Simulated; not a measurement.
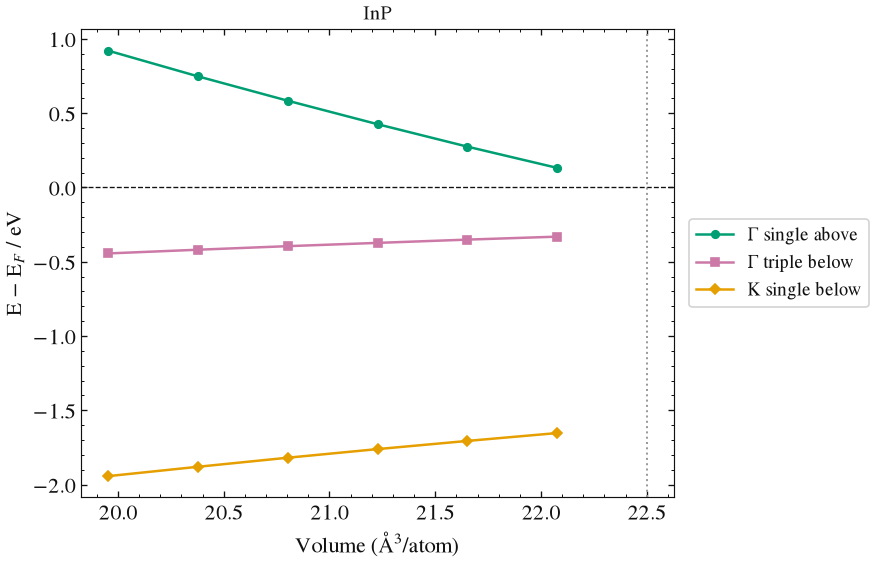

Levels at named k points against volume, from the Fermi level of each run. Each is named by its point, its degeneracy (spin aside) and its side of the Fermi level at the middle volume, where it is the nearest level on that side. One run is left out (dotted line).

System: rocksalt InP, space group Fm-3m, 2 atoms in the primitive cell. The cell is scaled at fixed shape and fractional positions; at the middle volume, cubic a = 5.538 Å. Level of theory: PBE, built-in PAW, no spin polarisation, no spin-orbit coupling, 8×8×8 k mesh, 420 eV cutoff, Fermi-Dirac smearing of 0.05 eV.

```
       volume  Γ single above (eV)  Γ triple below (eV)  K single below (eV)
19.95 Å³/atom                 0.92                −0.44                −1.94
20.38 Å³/atom                 0.75                −0.42                −1.88
20.80 Å³/atom                 0.58                −0.40                −1.82
21.23 Å³/atom                 0.43                −0.37                −1.76
21.65 Å³/atom                 0.28                −0.35                −1.71
22.08 Å³/atom                 0.13                −0.33                −1.65
```

Q: Estimate the levels at 22.50 Å³/atom.

A: Fits against the logarithm of the volume give −0.02 eV for Γ single above, −0.31 eV for Γ triple below and −1.60 eV for K single below. The run gives −0.01, −0.31 and −1.60 eV; the largest miss is 0.02 eV.

Spin-orbit coupling is left out, which matters for In. The k mesh is thin for a metal, so its Fermi level is uncertain. The usual form of InP is zincblende. The Fermi level is that of this mesh and smearing. The pressure runs from 5 to −4 GPa along the series.

Wall-clock times with 2 atoms in the input: PBE single point (6 runs), 0.81 to 1 s each on 2 threads of Intel Xeon Platinum 8259CL (Skylake/Cascade Lake); PBE band structure, 1.5 s on 2 threads of Arm Neoverse V2. Launch command of the longest: `dft run input.yaml --threads 2 --pin off --max-ram 5632MiB --backend cpu --events-out ev --progress --plain --runs-dir out`. This isn't a like-for-like benchmark. The hosts were shared with other jobs. The program was a development build.
